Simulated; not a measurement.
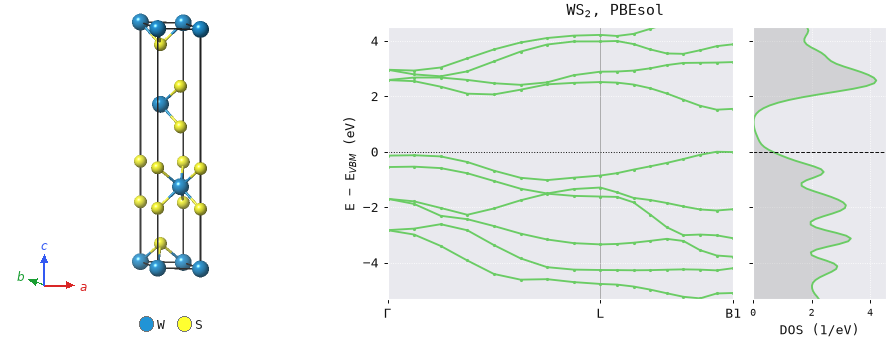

Band structure and density of states of WS2, space group R3m (No. 160), 3 atoms in the primitive cell, strain xy of 0.04 (a = 3.284 Å, c = 18.490 Å (hexagonal axes)), beside the structure. Computed with an electronic-structure code: PBEsol, all-electron LAPW, no spin polarisation, no spin-orbit coupling, 10×10×10 k mesh, Fermi-Dirac smearing of 0.05 eV. Energies are counted from the top of the valence band. The DOS curve is built from the levels of the k mesh with Gaussians 0.55 eV wide, which also blur the band edges; ripples of that width can come from the mesh.

A semiconductor. The gap along this path is 1.52 eV and direct: both edges lie between L and B1. Points of the k mesh that the path doesn't sample narrow it to 0.71 eV. At B1 the lowest conduction band lies only 0.03 eV higher. At B1 the top valence band lies only 0.01 eV lower. The top valence band spans 1.0 eV and the lowest conduction band 1.1 eV. The direct gaps are 3.37 eV at L, 2.73 eV at Γ and 1.56 eV at B1.

Forces of over 1 eV/Å show positions far from the minimum, so gaps and moduli don't describe the material at rest. Spin-orbit coupling is left out, which matters for W. LDA, GGA and most meta-GGA functionals understate gaps. The cell is at −11 GPa in this functional. Most measured crystals of this composition in the Crystallography Open Database have another space group (No. 194). In reduced coordinates of the cell that was run, L is (0.5, 0, 0) and B1 is (0.5, 0.182, −0.182).

Time and hardware: the PBEsol band structure behind this (3 atoms in its input) needed 49 s (wall time) on 2 threads of Arm Neoverse V2, with a peak memory of 0.57 GiB. Launch command: `dft run input.yaml --threads 2 --pin off --max-ram 8192MiB --backend cpu --events-out ev --progress --plain --runs-dir out`. The host was shared, and the program was a development build.
